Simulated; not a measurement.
Al (interface cell)

The calculation's input:

```
crystal:
  lattice:
    - [2.857741536, 0.0, 0.0]
    - [0.0, 8.573224608, 0.0]
    - [0.0, 0.0, 24.5487410278]
  atoms:
    - { symbol: Al, position: [0.0, 0.0, 0.0] }
    - { symbol: Al, position: [1.0, 0.4444444444, 0.0548766341] }
    - { symbol: Al, position: [1.0, 0.8888888889, 0.1097532682] }
    - { symbol: Al, position: [0.0, 0.2222222222, 0.2743831706] }
    - { symbol: Al, position: [0.0, 0.6666666667, 0.3292598047] }
    - { symbol: Al, position: [0.5, 0.1666666667, 0.0823149512] }
    - { symbol: Al, position: [0.5, 0.6111111111, 0.1371915853] }
    - { symbol: Al, position: [0.5, 0.3888888889, 0.3566981217] }
    - { symbol: Al, position: [0.5, 0.8333333333, 0.4115747558] }
    - { symbol: Al, position: [0.5, 0.7222222222, 0.0274383171] }
    - { symbol: Al, position: [0.5, 0.0555555556, 0.1920682194] }
    - { symbol: Al, position: [0.5, 0.5, 0.2469448535] }
    - { symbol: Al, position: [0.5, 0.9444444444, 0.3018214876] }
    - { symbol: Al, position: [0.5, 0.2777777778, 0.46645139] }
    - { symbol: Al, position: [0.0, 0.3333333333, 0.1646299023] }
    - { symbol: Al, position: [0.0, 0.7777777778, 0.2195065365] }
    - { symbol: Al, position: [0.0, 0.1111111111, 0.3841364388] }
    - { symbol: Al, position: [0.0, 0.5555555556, 0.4390130729] }
    - { symbol: Al, position: [0.5, 0.9444444444, 0.9390130729] }
    - { symbol: Al, position: [0.5, 0.3888888889, 0.8841364388] }
    - { symbol: Al, position: [0.5, 0.7222222222, 0.7195065365] }
    - { symbol: Al, position: [0.5, 0.1666666667, 0.6646299023] }
    - { symbol: Al, position: [0.0, 0.6666666667, 0.9115747558] }
    - { symbol: Al, position: [0.0, 0.1111111111, 0.8566981217] }
    - { symbol: Al, position: [1.0, 0.8888888889, 0.6371915853] }
    - { symbol: Al, position: [1.0, 0.3333333333, 0.5823149512] }
    - { symbol: Al, position: [0.0, 0.2222222222, 0.96645139] }
    - { symbol: Al, position: [0.0, 0.5555555556, 0.8018214876] }
    - { symbol: Al, position: [0.0, 0.0, 0.7469448535] }
    - { symbol: Al, position: [0.0, 0.4444444444, 0.6920682194] }
    - { symbol: Al, position: [0.0, 0.7777777778, 0.5274383171] }
    - { symbol: Al, position: [0.5, 0.8333333333, 0.8292598047] }
    - { symbol: Al, position: [0.5, 0.2777777778, 0.7743831706] }
    - { symbol: Al, position: [0.5, 0.6111111111, 0.6097532682] }
    - { symbol: Al, position: [0.5, 0.0555555556, 0.5548766341] }
    - { symbol: Al, position: [0.5, 0.5, 0.5] }
basis:
  ecutwfc: 420
kpoints:
  mp_grid: { grid: [12, 4, 2] }
hamiltonian:
  xc: pbe
scf:
  occupations: { method: gaussian, width: 0.1 }
output:
  forces: true
  stress: true
  eigenvalues: true
  populations: true
  write_density: true
  write_potential: true
  elf: true
  volumetric_format: npy
relax:
  adjacent_minimum: "off"
  f_tol: 0.02
  max_steps: 60
  cell: { fix: [a, b, alpha, beta, gamma], stress_tol: 0.1 }
```

Command:

```sh
dft run input.yaml --threads 4 --pin off --max-ram 11264MiB --backend cpu --events-out ev --progress --plain --runs-dir out
```

The fields are those of the run's last geometry, not of the input's.

Computed with DFT PBE, scalar-relativistic, plane waves, PAW.

The density is the valence pseudo-density of a PAW calculation; it isn't the true density close to the nuclei.

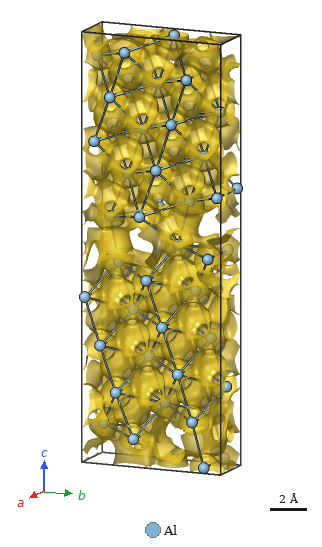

Figure 1. Isosurface of the ELF at 0.55 (yellow), seen slightly off an axis. Core shells and regions of very low density are left out. Sticks mark near contacts.

Identify the bonds, lone pairs and shells in this picture.

The ELF exceeds this value in one network that runs through the whole crystal, counted in one cell of 36 atoms. Any copies at cell faces, edges or corners count once. There are no localised bonds or lone pairs at this value. Along the contacts the grid gives the following. Al–Al (2.66 Å): the ELF peaks at about 0.85 between the atoms. Al–Al (2.76 Å): the ELF peaks at about 0.70 between the atoms.

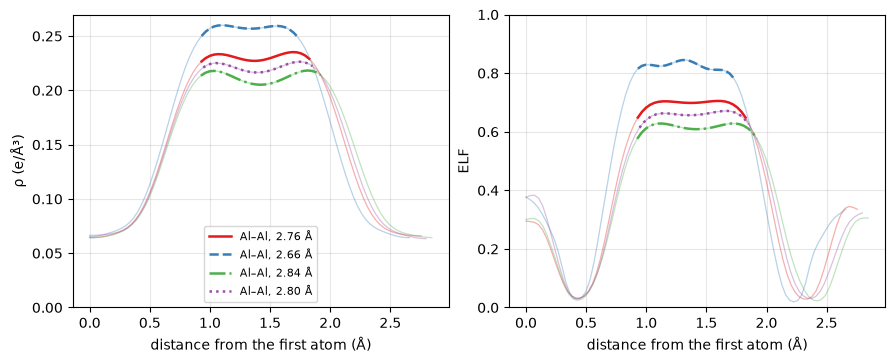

Figure 2. Valence pseudo-density and ELF along straight lines between neighbouring atoms. Thin, pale parts lie inside the atomic spheres.

Compare the contacts.

Al–Al (2.76 Å): ρ at the midpoint is about 0.23 e/Å³; the ELF peaks at about 0.70 between the atoms.
Al–Al (2.66 Å): ρ at the midpoint is about 0.26 e/Å³; the ELF peaks at about 0.85 between the atoms.
Al–Al (2.84 Å): ρ is about 0.21 e/Å³ halfway; the ELF peaks at about 0.65 between the atoms.
Al–Al (2.80 Å): ρ is about 0.22 e/Å³ halfway; the ELF peaks at about 0.65 between the atoms.

Does the calculation give a band gap?

It has no gap at the Fermi level at this level of theory.

Timing: the PBE cell relaxation behind this (36 atoms in its input) needed 29 min (wall time) on 4 threads of Intel Xeon at 2.5 GHz (Skylake/Cascade Lake), with a peak memory of 2.6 GiB. The host was shared, and the program was a development build.
